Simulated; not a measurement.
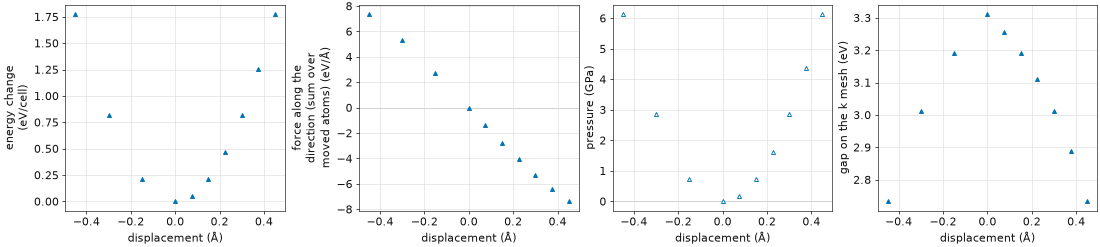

Computed with an electronic-structure code: one atom of a crystal moved along a line, all else fixed, by plane-wave density functional theory with PAW datasets, free energies less that of the undisturbed cell, pressure positive in compression; scalar-relativistic. Level: PBE, no spin polarisation.

wave cutoff 420 eV; k mesh 6×6×6; occupations Gaussian; smearing width 0.05 eV; k shift (0, 0, 0) (mesh steps); start relaxed; moved atom 5; direction (0, 0, 1) (Cartesian unit vector).

Structure:
```yaml
crystal:
  lattice:
    - [4.40317, 0.00000, 0.00000]
    - [0.00000, -4.40317, 0.00000]
    - [0.00000, 0.00000, -4.40317]
  atoms:
    - { symbol: Al, position: [0.50000, 0.50000, 0.00000] }
    - { symbol: Al, position: [0.00000, 0.00000, 0.00000] }
    - { symbol: Al, position: [0.00000, 0.50000, 0.50000] }
    - { symbol: Al, position: [0.50000, 0.00000, 0.50000] }
    - { symbol: N, position: [0.75000, 0.75000, 0.75000] }
    - { symbol: N, position: [0.25000, 0.25000, 0.75000] }
    - { symbol: N, position: [0.25000, 0.75000, 0.25000] }
    - { symbol: N, position: [0.75000, 0.25000, 0.25000] }
```

Energy change, force along the direction (sum over moved atoms), pressure and gap on the k mesh against displacement for AlN, space group F-43m (No. 216).

The points at displacement −0.3, 0.15 and 0.45 follow from computed ones by symmetry.

The energy rises on both sides of the starting structure, which is therefore the lowest of these points. The energy change is 1.78 eV/cell at displacement −0.450 Å and 1.78 eV/cell at 0.450 Å; the lowest computed point is at displacement 0.000 Å (0.00 eV/cell). The force along the direction (sum over moved atoms) falls from 7.4 eV/Å at displacement −0.450 Å to −7.4 eV/Å at 0.450 Å, and changes sign near 0.00 Å. The pressure goes from 6.142 GPa at displacement −0.450 Å to 6.142 GPa at 0.450 Å, not monotonically, with a low of −0.002 GPa at 0.000 Å. The gap on the k mesh stays open and runs from 2.733 eV at displacement −0.450 Å to 2.733 eV at 0.450 Å, with its largest value, 3.312 eV, at 0.000 Å.

Cost: 7 of the runs behind this (PBE single point; inputs of 8 atoms) took 3.3 to 8.6 s of wall time each (median 8.2 s), on one thread of AMD EPYC 7R43 (Zen 3). Launch command: `dft run input.yaml --threads 1 --pin off --max-ram 2560MiB --backend cpu --events-out ev --progress --plain --runs-dir out`. The hosts were shared with other jobs. The program was a development build.
